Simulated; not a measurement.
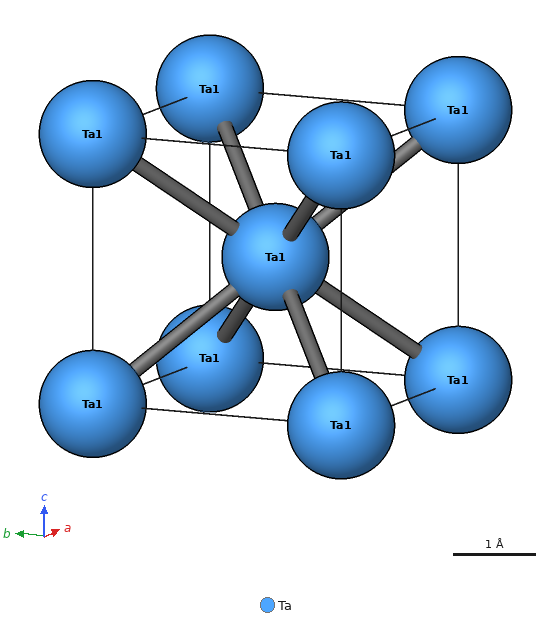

**Figure 1.** The structure (ball-and-stick view of the cell 2 times as large as that of the calculation, set on its symmetry axes, seen at an oblique angle; atoms are numbered from 1 in the order of the input).

## Two runs on Ta

System: Ta (Im-3m, 1 atom in the cell).
Method of run A: DFT PBE, scalar-relativistic, plane waves, PAW, no spin polarisation.

The structure derives from an entry of the Crystallography Open Database. Text and figures count atoms from 1; the logs count them from 0 in places.

### Input file, run A
```yaml
crystal:
  lattice:
    - [-1.6758255405, 1.6758255405, 1.6758255405]
    - [1.6758255405, -1.6758255405, 1.6758255405]
    - [1.6758255405, 1.6758255405, -1.6758255405]
  atoms:
    - { symbol: Ta, position: [0.0, 0.0, 0.0] }
basis:
  ecutwfc: 420
kpoints:
  mp_grid: { grid: [18, 18, 18] }
hamiltonian:
  xc: pbe
scf:
  occupations: { method: gaussian, width: 0.1 }
output:
  forces: true
  stress: true
  eigenvalues: true
```

Command:
```bash
dft run input.yaml --threads 1 --pin off --max-ram 2560MiB --backend cpu --events-out ev --progress --plain --runs-dir out
```

Hardware: 1 thread of Intel Xeon (Granite Rapids), 64 GiB of memory available, shared host.

### Output, shortened to warnings, some set-up lines, iterations and results (run A)
```
Basis set: ecut = 420 eV, 369 PW (Γ), exchange–correlation on 40×40×40 points (8 copies of the dense FFT grid, shifted against one another)
Symmetry: 48 space group operations
k-points: 195 of 5832
Initial density: superposition of atomic densities (neutral atoms: chi_scale 0, normalization atom), corrected by the library's trained network
[...]
SCF iter   1: F=—  HF=-9932.244892 eV  |F-HF|=—  |Δ(HF+E_count)|=         —  Δρ=1.97e-3  dr2=1.95e-4  ethr=1.77e-3  ⟨swp⟩=5.1  Hψ=11962  notcnv=0
SCF iter   2: F=—  HF=-9932.244836 eV  |F-HF|=—  |Δ(HF+E_count)|=   5.58e-5  Δρ=9.86e-4  dr2=5.47e-5  ethr=1.50e-6  ⟨swp⟩=2.2  Hψ=4734  notcnv=0
SCF iter   3: F=—  HF=-9932.244913 eV  |F-HF|=—  |Δ(HF+E_count)|=   7.69e-5  Δρ=1.87e-4  dr2=2.15e-6  ethr=4.21e-7  ⟨swp⟩=2.3  Hψ=3226  notcnv=0
SCF iter   4: F=—  HF=-9932.244913 eV  |F-HF|=—  |Δ(HF+E_count)|=   7.10e-7  Δρ=6.84e-5  dr2=2.64e-7  ethr=1.65e-8  ⟨swp⟩=2.0  Hψ=3267  notcnv=0
SCF iter   5: F=-9932.244912 eV  HF=-9932.244913 eV  |F-HF|=2.38e-8  |Δ(HF+E_count)|=   8.67e-8  Δρ=2.92e-5  dr2=4.69e-8  ethr=2.03e-9  ⟨swp⟩=1.0  Hψ=2086  notcnv=0
SCF iter   6: F=-9932.244912 eV  HF=-9932.244912 eV  |F-HF|=7.28e-12  |Δ(HF+E_count)|=   1.88e-8  Δρ=4.47e-7  dr2=1.81e-11  ethr=3.61e-10  ⟨swp⟩=3.6  Hψ=7498  notcnv=0
SCF 1 converged in 6 iterations: F = -9932.244912 eV  dr2 = 1.81e-11
SCF converged after 6 iterations
Free energy (F): -9932.244912 eV
Harris-Foulkes:  -9932.244912 eV  (|F-HF|=7.28e-12)
Internal energy: -9932.238674 eV  (E = F + TS)
E sigma→0 (E₀):  -9932.241793 eV
Entropy (-TS):   -0.006239 eV (-6.239 meV/atom)
Fermi energy:    17.729910 eV
--- Per-component energies (eV) ---
  E_band       = -115.729431
  E_kinetic    = 364.537924
  E_local      = -572.695518  (includes V_loc(G=0)·N_el)
  E_nonlocal   = 14.412592
  E_hartree    = 197.051746
  E_xc         = -217.958656
  E_vxc        = -203.379848  (∫ρ·V_xc dr)
  E_paw        = -8396.414122  (= ΣΔE_a)
  E_vpaw       = -112.708115  (= ΣTr[D̂ρ^β])
  E_aug_tail   = 0.000160  (compensation charges beyond the density's cutoff)
  E_ewald      = -1321.172799
  E_smearing   = -0.006239  (= −TS)
  E_closure    = 0.000000  (closes the sum)
  Σ components = -9932.244912   (vs F -9932.244912, Δ=0.00e0)
--- Forces (eV/Å), atoms counted from 1 ---
  atom   1  Ta    -0.00000000    -0.00000000     0.00000000
  max |Σ_I F_I| component: 4.21e-32 eV/Å
--- Stress (GPa, compression-positive) ---
       -5.432574      -0.000000       0.000000
        0.000000      -5.432574       0.000000
       -0.000000      -0.000000      -5.432574
  P = ⅓ Tr σ = -5.4326 GPa (-54.326 kbar)
```

For run B the input was changed thus:
```diff
-    - [-1.6758255405, 1.6758255405, 1.6758255405]
-    - [1.6758255405, -1.6758255405, 1.6758255405]
-    - [1.6758255405, 1.6758255405, -1.6758255405]
+    - [-1.6593948202, 1.6593948202, 1.6593948202]
+    - [1.6593948202, -1.6593948202, 1.6593948202]
+    - [1.6593948202, 1.6593948202, -1.6593948202]
-  ecutwfc: 420
+  ecutwfc: "400 eV"
```

What does this change do to the results?

With the same functional and potentials, run B lies 8.9 meV per atom lower (other lines of the input change too). The pressure goes from −5.43 to 0.01 GPa. The volume per atom goes from 18.83 to 18.28 Å³. The number of SCF iterations is the same. The plane waves at Γ go from 369 to 321.

### Output, shortened to warnings, some set-up lines, iterations and results (run B)
```
Warning: basis.ecutwfc = 400 eV is below the records' recommended 420 eV, and the density's cutoff is lower with it unless basis.ecutrho_ratio is high enough to keep the records' density cutoff: compare with a run at a higher cutoff
Basis set: ecut = 400 eV, 321 PW (Γ), exchange–correlation on 40×40×40 points (8 copies of the dense FFT grid, shifted against one another)
Symmetry: 48 space group operations
k-points: 195 of 5832
Initial density: superposition of atomic densities (neutral atoms: chi_scale 0, normalization atom), corrected by the library's trained network
[...]
SCF iter   1: F=—  HF=-9932.253827 eV  |F-HF|=—  |Δ(HF+E_count)|=         —  Δρ=1.99e-3  dr2=1.92e-4  ethr=1.77e-3  ⟨swp⟩=5.1  Hψ=11945  notcnv=0
SCF iter   2: F=—  HF=-9932.253704 eV  |F-HF|=—  |Δ(HF+E_count)|=   1.23e-4  Δρ=9.68e-4  dr2=4.88e-5  ethr=1.47e-6  ⟨swp⟩=2.2  Hψ=4727  notcnv=0
SCF iter   3: F=—  HF=-9932.253774 eV  |F-HF|=—  |Δ(HF+E_count)|=   6.99e-5  Δρ=1.48e-4  dr2=9.98e-7  ethr=3.75e-7  ⟨swp⟩=2.1  Hψ=2557  notcnv=0
SCF iter   4: F=—  HF=-9932.253774 eV  |F-HF|=—  |Δ(HF+E_count)|=   1.56e-7  Δρ=4.82e-5  dr2=1.21e-7  ethr=7.68e-9  ⟨swp⟩=1.8  Hψ=2479  notcnv=0
SCF iter   5: F=-9932.253774 eV  HF=-9932.253774 eV  |F-HF|=2.84e-9  |Δ(HF+E_count)|=   4.38e-8  Δρ=1.10e-5  dr2=6.14e-9  ethr=9.32e-10  ⟨swp⟩=1.0  Hψ=2105  notcnv=0
SCF iter   6: F=-9932.253774 eV  HF=-9932.253774 eV  |F-HF|=3.64e-11  |Δ(HF+E_count)|=   2.33e-9  Δρ=6.77e-7  dr2=4.17e-11  ethr=4.72e-11  ⟨swp⟩=2.9  Hψ=7408  notcnv=0
SCF 1 converged in 6 iterations: F = -9932.253774 eV  dr2 = 4.17e-11
SCF converged after 6 iterations
Free energy (F): -9932.253774 eV
Harris-Foulkes:  -9932.253774 eV  (|F-HF|=3.64e-11)
Internal energy: -9932.247690 eV  (E = F + TS)
E sigma→0 (E₀):  -9932.250732 eV
Entropy (-TS):   -0.006084 eV (-6.084 meV/atom)
Fermi energy:    18.343629 eV
--- Per-component energies (eV) ---
  E_band       = -107.451932
  E_kinetic    = 365.638702
  E_local      = -555.860040  (includes V_loc(G=0)·N_el)
  E_nonlocal   = 14.737859
  E_hartree    = 192.438514
  E_xc         = -218.352065
  E_vxc        = -203.905125  (∫ρ·V_xc dr)
  E_paw        = -8396.596320  (= ΣΔE_a)
  E_vpaw       = -112.940444  (= ΣTr[D̂ρ^β])
  E_aug_tail   = 0.000230  (compensation charges beyond the density's cutoff)
  E_ewald      = -1334.254569
  E_smearing   = -0.006084  (= −TS)
  E_closure    = 0.000000  (closes the sum)
  Σ components = -9932.253774   (vs F -9932.253774, Δ=0.00e0)
--- Forces (eV/Å), atoms counted from 1 ---
  atom   1  Ta     0.00000000    -0.00000000    -0.00000000
  max |Σ_I F_I| component: 1.36e-32 eV/Å
--- Stress (GPa, compression-positive) ---
        0.009654      -0.000000      -0.000000
        0.000000       0.009654      -0.000000
       -0.000000      -0.000000       0.009654
  P = ⅓ Tr σ = 0.0097 GPa (0.097 kbar)
```

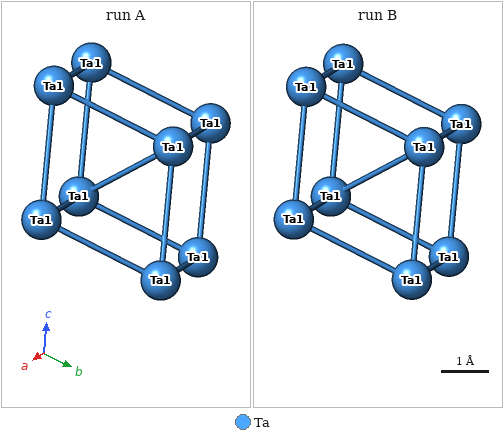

**Figure 2.** The two input geometries at one scale (ball-and-stick view of the cell of the calculation, seen slightly off an axis). No atom moves by more than 0.005 Å relative to the cell. The drawn cell changes as follows: a = b = c 2.903 → 2.874 Å (−1.0 %); the volume changes by −2.9 %. Among the contacts that change: Ta1–Ta1 2.903 → 2.874 Å.

### The two runs side by side

```csv
quantity,run A,run B
outcome,converged,converged
free energy per atom (eV),−9932.2449,−9932.2538
"energy per atom, smearing taken to zero (eV)",−9932.2418,−9932.2507
gap on the mesh (eV),0.00,0.00
pressure (GPa),−5.43,0.01
volume per atom (Å³),18.83,18.28
largest force (eV/Å),0.000,0.000
SCF iterations,6,6
irreducible k-points,195,195
plane waves at Γ,369,321
wall time (shared host),1.1 s,1.1 s
```

For both runs: Spin–orbit coupling is left out, which matters for Ta. For run A: The cell is under a tension of 5.4 GPa at this level, so it is not at its volume of zero pressure. For run B: These settings are looser than, or depart from, a standard set-up, so the numbers are not reference values for this system. Warnings: the cutoff is below the recommended one.
